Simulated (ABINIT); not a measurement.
Band-structure run of Ba (part 2 of 3)

Ba (Im-3m, 1 atom in the cell); Kohn-Sham DFT of a periodic cell, r2SCAN, SG15 NC PBE v1.2, no spin polarisation (ABINIT 10.8.3); cutoff 489.81 eV, 8×8×8 k-mesh, fermi-dirac of 0.05 eV. The structure derives from an entry of the Crystallography Open Database.

Geometry of the input (Å; fractional positions):
```
-2.5065  2.5065  2.5065
2.5065  -2.5065  2.5065
2.5065  2.5065  -2.5065
Ba 0.0000  0.0000  0.0000
```

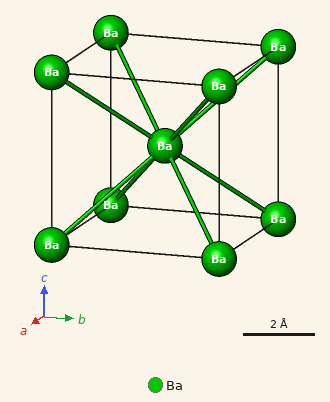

*The structure (ball-and-stick view of the cell 2 times as large as that of the calculation, set on its symmetry axes, seen slightly off an axis).*

Log, continued:
```
================================================================================
== DATASET  2 ==================================================================

--- !DatasetInfo
iteration_state: {dtset: 2, }
dimensions: {natom: 1, nkpt: 35, mband: 15, nsppol: 1, nspinor: 1, nspden: 1, mpw: 1566, }
cutoff_energies: {ecut:  18.0, pawecutdg:  -1.0, }
electrons: {nelect:   1.00000000E+01, charge:   0.00000000E+00, occopt:   3.00000000E+00, tsmear:   1.83747000E-03, }
meta: {optdriver: 0, ionmov: 0, optcell: 0, iscf: -2, paral_kgb: 0, }
...

 mkfilename : getden/=0, take file _DEN from output of DATASET   1.

 mkfilename : getkden/=0, take file _KDEN from output of DATASET   1.

 Real(R)+Recip(G) space primitive vectors, cartesian coordinates (Bohr,Bohr^-1):
 R(1)= -4.7365985  4.7365985  4.7365985  G(1)=  0.0000000  0.1055610  0.1055610
 R(2)=  4.7365985 -4.7365985  4.7365985  G(2)=  0.1055610  0.0000000  0.1055610
 R(3)=  4.7365985  4.7365985 -4.7365985  G(3)=  0.1055610  0.1055610  0.0000000
 Unit cell volume ucvol=  4.2506928E+02 bohr^3
 Angles (23,13,12)=  1.09471221E+02  1.09471221E+02  1.09471221E+02 degrees

 getcut: wavevector=  0.0000  0.0000  0.0000  ngfft=  32  32  32
         ecut(hartree)=     18.000   => boxcut(ratio)=   2.04430
--------------------------------------------------------------------------------

================================================================================
 Non-SCF case, kpt    1 (  0.00000  0.00000  0.00000), residuals and eigenvalues=
  4.57E-12  7.19E-12  3.89E-12  7.15E-12  5.08E-12  5.24E-12  5.78E-12  9.28E-12
  3.67E-12  6.07E-12  9.43E-12  3.53E-11  7.05E-10  2.52E-08  4.26E-06
 -9.7428E-01 -3.9879E-01 -3.9879E-01 -3.9879E-01  2.3616E-02  2.1029E-01
  2.1029E-01  2.1029E-01  2.5994E-01  2.5994E-01  3.5986E-01  3.5986E-01
  3.5986E-01  5.0146E-01  5.0149E-01
 Non-SCF case, kpt    2 (  0.06250 -0.06250  0.06250), residuals and eigenvalues=
  9.29E-12  5.72E-12  4.42E-12  9.97E-12  7.21E-12  5.75E-12  8.14E-12  5.68E-12
  8.51E-12  7.64E-12  7.58E-12  1.04E-10  1.04E-10  1.02E-05  5.76E-06
 -9.7415E-01 -3.9980E-01 -3.9922E-01 -3.9922E-01  2.9280E-02  2.0787E-01
  2.0787E-01  2.1290E-01  2.4506E-01  2.6406E-01  3.6980E-01  3.6980E-01
  3.7529E-01  4.8027E-01  5.0151E-01
 Non-SCF case, kpt    3 (  0.12500 -0.12500  0.12500), residuals and eigenvalues=
  7.93E-12  5.95E-12  5.72E-12  5.56E-12  3.76E-12  7.84E-12  9.83E-12  4.95E-12
  4.57E-12  5.88E-12  9.17E-12  6.35E-10  2.51E-09  1.83E-08  7.25E-06
 -9.7380E-01 -4.0239E-01 -4.0044E-01 -4.0044E-01  4.5277E-02  2.0361E-01
  2.0361E-01  2.1568E-01  2.2065E-01  2.7516E-01  3.9568E-01  3.9568E-01
  4.0585E-01  4.3182E-01  5.0329E-01
 Non-SCF case, kpt    4 (  0.18750 -0.18750  0.18750), residuals and eigenvalues=
  8.64E-12  5.47E-12  8.83E-12  9.58E-12  5.57E-12  9.69E-12  2.52E-12  7.34E-12
  5.07E-12  7.46E-12  6.02E-12  2.47E-10  9.24E-10  1.09E-09  6.48E-06
 -9.7329E-01 -4.0556E-01 -4.0229E-01 -4.0229E-01  6.8716E-02  1.8541E-01
  2.0251E-01  2.0251E-01  2.3325E-01  2.8580E-01  3.8761E-01  4.2958E-01
  4.2958E-01  4.3613E-01  5.0515E-01
 Non-SCF case, kpt    5 (  0.25000 -0.25000  0.25000), residuals and eigenvalues=
  8.29E-12  7.15E-12  4.66E-12  9.26E-12  4.87E-12  8.80E-12  4.12E-12  8.52E-12
  9.45E-12  6.98E-12  7.99E-12  3.67E-09  5.50E-07  2.45E-06  3.81E-06
 -9.7272E-01 -4.0827E-01 -4.0453E-01 -4.0453E-01  9.4534E-02  1.5865E-01
  2.0772E-01  2.0772E-01  2.5014E-01  2.7639E-01  3.8174E-01  4.6162E-01
  4.6162E-01  4.6260E-01  4.9815E-01
 Non-SCF case, kpt    6 (  0.31250 -0.31250  0.31250), residuals and eigenvalues=
  3.99E-12  7.41E-12  9.86E-12  9.09E-12  2.67E-12  6.16E-12  6.94E-12  6.16E-12
  9.67E-12  9.41E-12  9.01E-12  6.13E-10  3.98E-09  9.15E-06  1.85E-05
 -9.7219E-01 -4.0996E-01 -4.0681E-01 -4.0681E-01  1.1398E-01  1.3699E-01
  2.2060E-01  2.2060E-01  2.5875E-01  2.7029E-01  4.1193E-01  4.4694E-01
  4.4694E-01  4.8011E-01  4.8420E-01
 Non-SCF case, kpt    7 (  0.37500 -0.37500  0.37500), residuals and eigenvalues=
  3.46E-12  4.06E-12  4.22E-12  5.05E-12  3.69E-12  7.17E-12  5.35E-12  8.47E-12
  5.73E-12  2.84E-12  5.88E-12  6.30E-12  1.54E-08  5.93E-07  3.80E-06
 -9.7176E-01 -4.1060E-01 -4.0877E-01 -4.0877E-01  1.1786E-01  1.2118E-01
  2.4142E-01  2.4142E-01  2.6203E-01  2.9171E-01  3.9796E-01  3.9796E-01
  4.5212E-01  4.6038E-01  4.9598E-01
 Non-SCF case, kpt    8 (  0.43750 -0.43750  0.43750), residuals and eigenvalues=
  5.76E-12  4.93E-12  5.55E-12  8.12E-12  3.50E-12  4.87E-12  5.04E-12  4.20E-12
  5.96E-12  6.60E-12  6.10E-12  8.91E-12  3.90E-08  6.15E-09  1.06E-05
 -9.7149E-01 -4.1064E-01 -4.1010E-01 -4.1010E-01  1.1157E-01  1.1183E-01
  2.6959E-01  2.6959E-01  2.8289E-01  3.1027E-01  3.5126E-01  3.5126E-01
  4.4305E-01  4.4852E-01  5.0363E-01
 Non-SCF case, kpt    9 (  0.50000 -0.50000  0.50000), residuals and eigenvalues=
  7.81E-12  6.53E-12  7.44E-12  8.07E-12  7.54E-12  6.40E-12  1.88E-12  8.46E-12
  6.14E-12  8.42E-12  6.40E-12  2.60E-11  2.94E-09  6.34E-08  7.44E-05
 -9.7140E-01 -4.1057E-01 -4.1057E-01 -4.1057E-01  1.0835E-01  1.0835E-01
  2.9621E-01  2.9621E-01  2.9621E-01  3.1829E-01  3.1829E-01  3.1829E-01
  4.3081E-01  4.3497E-01  5.1992E-01
 Non-SCF case, kpt   10 (  0.41667 -0.41667  0.50000), residuals and eigenvalues=
  5.05E-12  5.20E-12  9.30E-12  8.74E-12  3.01E-12  9.68E-12  6.86E-12  9.08E-12
  7.90E-12  6.38E-12  9.93E-12  8.43E-12  2.75E-07  6.98E-09  7.06E-05
 -9.7148E-01 -4.1096E-01 -4.1016E-01 -4.0984E-01  1.1122E-01  1.1158E-01
  2.6379E-01  2.6900E-01  2.9753E-01  3.1936E-01  3.4123E-01  3.4226E-01
  4.4259E-01  4.4876E-01  5.1103E-01
 Non-SCF case, kpt   11 (  0.33333 -0.33333  0.50000), residuals and eigenvalues=
  5.17E-12  7.17E-12  8.29E-12  4.62E-12  3.43E-12  5.14E-12  3.33E-12  7.35E-12
  8.72E-12  7.71E-12  8.85E-12  1.28E-11  1.76E-05  1.23E-05  8.81E-05
 -9.7170E-01 -4.1203E-01 -4.0902E-01 -4.0780E-01  1.1801E-01  1.2092E-01
  2.2709E-01  2.3498E-01  3.0043E-01  3.2240E-01  3.5824E-01  3.6676E-01
  4.6402E-01  4.8124E-01  4.8264E-01
 Non-SCF case, kpt   12 (  0.25000 -0.25000  0.50000), residuals and eigenvalues=
  8.75E-12  6.33E-12  5.05E-12  8.01E-12  6.64E-12  7.42E-12  3.41E-12  6.60E-12
  4.60E-12  8.03E-12  7.02E-12  3.22E-11  6.05E-08  4.65E-07  1.05E-04
 -9.7200E-01 -4.1347E-01 -4.0744E-01 -4.0495E-01  1.2127E-01  1.3520E-01
  2.0547E-01  2.0776E-01  3.0170E-01  3.2680E-01  3.6892E-01  3.8400E-01
  4.4559E-01  4.5634E-01  4.9369E-01
 Non-SCF case, kpt   13 (  0.16667 -0.16667  0.50000), residuals and eigenvalues=
  9.93E-12  9.44E-12  8.73E-12  8.20E-12  8.02E-12  8.15E-12  3.86E-12  8.76E-12
  7.59E-12  4.97E-12  5.54E-12  6.59E-11  2.80E-11  9.83E-08  3.21E-05
 -9.7230E-01 -4.1489E-01 -4.0583E-01 -4.0202E-01  1.1337E-01  1.5218E-01
  1.8293E-01  2.1579E-01  2.9729E-01  3.3155E-01  3.7645E-01  3.9654E-01
  4.0035E-01  4.4168E-01  5.0123E-01
 Non-SCF case, kpt   14 (  0.08333 -0.08333  0.50000), residuals and eigenvalues=
  6.14E-12  8.52E-12  7.41E-12  4.88E-12  4.30E-12  7.80E-12  6.53E-12  3.80E-12
  7.20E-12  9.76E-12  9.99E-12  9.51E-11  8.36E-10  8.93E-08  2.51E-05
 -9.7252E-01 -4.1591E-01 -4.0464E-01 -3.9981E-01  1.0271E-01  1.6765E-01
  1.6885E-01  2.4171E-01  2.8812E-01  3.3530E-01  3.5144E-01  3.8552E-01
  4.0472E-01  4.3690E-01  4.9665E-01
 Non-SCF case, kpt   15 (  0.00000  0.00000  0.50000), residuals and eigenvalues=
  5.45E-12  4.50E-12  4.33E-12  9.50E-12  9.79E-12  9.78E-12  6.00E-12  8.03E-12
  7.38E-12  4.92E-12  5.26E-12  7.46E-11  1.70E-08  3.62E-07  3.30E-05
 -9.7260E-01 -4.1628E-01 -4.0420E-01 -3.9899E-01  9.8363E-02  1.6405E-01
  1.7443E-01  2.6163E-01  2.8295E-01  3.2550E-01  3.3674E-01  3.8746E-01
  4.0776E-01  4.3651E-01  4.9270E-01
 Non-SCF case, kpt   16 (  0.00000  0.00000  0.41667), residuals and eigenvalues=
  5.30E-12  5.44E-12  5.95E-12  7.00E-12  7.21E-12  5.63E-12  8.41E-12  5.47E-12
  6.13E-12  9.01E-12  8.85E-12  4.98E-10  1.21E-07  2.12E-06  6.31E-05
 -9.7271E-01 -4.1519E-01 -4.0385E-01 -3.9898E-01  9.5317E-02  1.6628E-01
  1.6990E-01  2.6256E-01  2.7610E-01  3.1583E-01  3.3754E-01  3.8958E-01
  4.3154E-01  4.5265E-01  4.8519E-01
 Non-SCF case, kpt   17 (  0.00000  0.00000  0.33333), residuals and eigenvalues=
  7.07E-12  7.95E-12  4.20E-12  6.62E-12  9.86E-12  5.08E-12  7.26E-12  7.73E-12
  7.47E-12  6.17E-12  5.34E-12  2.88E-10  1.49E-05  1.93E-05  2.11E-05
 -9.7302E-01 -4.1215E-01 -4.0288E-01 -3.9894E-01  8.3173E-02  1.6783E-01
  1.7276E-01  2.5931E-01  2.6610E-01  2.8221E-01  3.6112E-01  4.0385E-01
  4.5381E-01  4.6903E-01  4.7087E-01
 Non-SCF case, kpt   18 (  0.00000  0.00000  0.25000), residuals and eigenvalues=
  9.34E-12  7.35E-12  4.53E-12  8.55E-12  5.28E-12  9.14E-12  8.95E-12  8.40E-12
  6.28E-12  6.97E-12  7.78E-12  3.62E-09  5.64E-10  2.69E-08  1.92E-06
 -9.7344E-01 -4.0787E-01 -4.0153E-01 -3.9889E-01  6.2980E-02  1.7779E-01
  1.8280E-01  2.5163E-01  2.5219E-01  2.5988E-01  3.8023E-01  4.2231E-01
  4.2280E-01  4.5632E-01  4.7016E-01
 Non-SCF case, kpt   19 (  0.00000  0.00000  0.16667), residuals and eigenvalues=
  5.02E-12  5.81E-12  3.99E-12  3.75E-12  2.67E-12  4.73E-12  5.04E-12  8.76E-12
  6.76E-12  5.82E-12  9.40E-12  2.30E-11  1.37E-09  3.03E-06  2.71E-05
 -9.7386E-01 -4.0342E-01 -4.0017E-01 -3.9884E-01  4.2790E-02  1.9467E-01
  1.9483E-01  2.2933E-01  2.4673E-01  2.5805E-01  3.7778E-01  3.9166E-01
  4.0879E-01  4.6810E-01  4.7638E-01
 Non-SCF case, kpt   20 (  0.00000  0.00000  0.08333), residuals and eigenvalues=
  9.62E-12  7.96E-12  5.91E-12  4.18E-12  4.14E-12  7.68E-12  5.24E-12  4.09E-12
  6.03E-12  7.64E-12  7.21E-12  1.85E-11  5.86E-12  9.38E-06  1.80E-05
 -9.7416E-01 -4.0005E-01 -3.9916E-01 -3.9881E-01  2.8648E-02  2.0567E-01
  2.0724E-01  2.1511E-01  2.5219E-01  2.5904E-01  3.6551E-01  3.6863E-01
  3.7654E-01  4.9065E-01  4.9358E-01
 Non-SCF case, kpt   21 (  0.00000  0.00000  0.00000), residuals and eigenvalues=
  4.57E-12  7.19E-12  3.89E-12  7.15E-12  5.08E-12  5.24E-12  5.78E-12  9.28E-12
  3.67E-12  6.07E-12  9.43E-12  3.53E-11  7.05E-10  2.52E-08  4.26E-06
 -9.7428E-01 -3.9879E-01 -3.9879E-01 -3.9879E-01  2.3616E-02  2.1029E-01
  2.1029E-01  2.1029E-01  2.5994E-01  2.5994E-01  3.5986E-01  3.5986E-01
  3.5986E-01  5.0146E-01  5.0149E-01
 Non-SCF case, kpt   22 (  0.03571  0.03571  0.03571), residuals and eigenvalues=
  6.55E-12  9.48E-12  4.41E-12  8.96E-12  3.17E-12  5.21E-12  8.56E-12  4.52E-12
  8.20E-12  9.01E-12  8.27E-12  6.63E-12  5.85E-12  1.23E-06  1.01E-05
 -9.7415E-01 -4.0029E-01 -3.9895E-01 -3.9895E-01  2.9151E-02  2.0550E-01
  2.0550E-01  2.1654E-01  2.5551E-01  2.5551E-01  3.6275E-01  3.7520E-01
  3.7520E-01  4.9321E-01  4.9373E-01
 Non-SCF case, kpt   23 (  0.07143  0.07143  0.07143), residuals and eigenvalues=
  3.30E-12  5.22E-12  6.87E-12  8.51E-12  4.59E-12  4.88E-12  8.73E-12  8.81E-12
  6.72E-12  6.02E-12  5.32E-12  2.08E-10  1.21E-09  1.94E-07  3.61E-05
 -9.7382E-01 -4.0408E-01 -3.9944E-01 -3.9944E-01  4.4693E-02  1.9143E-01
  1.9143E-01  2.3507E-01  2.5365E-01  2.5365E-01  3.7149E-01  4.0473E-01
  4.0473E-01  4.7951E-01  4.8061E-01
 Non-SCF case, kpt   24 (  0.10714  0.10714  0.10714), residuals and eigenvalues=
  5.23E-12  8.80E-12  5.59E-12  5.40E-12  4.11E-12  3.83E-12  6.18E-12  6.31E-12
  8.63E-12  9.47E-12  6.54E-12  4.36E-10  1.82E-09  1.07E-06  5.10E-06
 -9.7339E-01 -4.0848E-01 -4.0034E-01 -4.0034E-01  6.7641E-02  1.7463E-01
  1.7463E-01  2.5924E-01  2.5924E-01  2.6475E-01  3.8568E-01  4.1637E-01
  4.1637E-01  4.6407E-01  4.8075E-01
 Non-SCF case, kpt   25 (  0.14286  0.14286  0.14286), residuals and eigenvalues=
  6.16E-12  7.90E-12  6.31E-12  7.68E-12  6.99E-12  7.52E-12  8.85E-12  7.40E-12
  8.00E-12  3.80E-12  5.10E-12  5.18E-12  5.83E-12  8.48E-12  3.91E-06
 -9.7297E-01 -4.1171E-01 -4.0171E-01 -4.0171E-01  9.4889E-02  1.6141E-01
  1.6141E-01  2.6859E-01  2.6859E-01  3.0189E-01  4.0447E-01  4.0495E-01
  4.0495E-01  4.0979E-01  4.6466E-01
 Non-SCF case, kpt   26 (  0.17857  0.17857  0.17857), residuals and eigenvalues=
  6.80E-12  5.33E-12  5.83E-12  6.20E-12  8.23E-12  3.34E-12  6.19E-12  7.80E-12
  7.65E-12  9.77E-12  5.69E-12  1.20E-11  4.86E-11  8.37E-09  9.65E-07
 -9.7267E-01 -4.1263E-01 -4.0349E-01 -4.0349E-01  1.2286E-01  1.5377E-01
  1.5377E-01  2.7805E-01  2.7805E-01  3.2950E-01  3.6134E-01  3.9293E-01
  3.9293E-01  4.2663E-01  4.5963E-01
 Non-SCF case, kpt   27 (  0.21429  0.21429  0.21429), residuals and eigenvalues=
  5.39E-12  5.01E-12  6.27E-12  6.40E-12  8.93E-12  4.46E-12  3.39E-12  6.41E-12
  4.51E-12  8.28E-12  9.24E-12  4.23E-12  9.30E-12  1.01E-05  1.07E-04
 -9.7251E-01 -4.1102E-01 -4.0554E-01 -4.0554E-01  1.4532E-01  1.5127E-01
  1.5127E-01  2.8464E-01  2.8464E-01  3.0016E-01  3.7231E-01  3.8689E-01
  3.8689E-01  4.5034E-01  4.7598E-01
 Non-SCF case, kpt   28 (  0.25000  0.25000  0.25000), residuals and eigenvalues=
  9.75E-12  4.37E-12  5.30E-12  9.02E-12  5.18E-12  7.93E-12  8.45E-12  2.80E-12
```

Run time: the r2SCAN band structure behind this needed 27 s on 4 MPI ranks of Arm Neoverse V1. Command: `mpirun --bind-to none -np 4 abinit run.abi > log 2>&1`. The host was shared, so the time is rough.
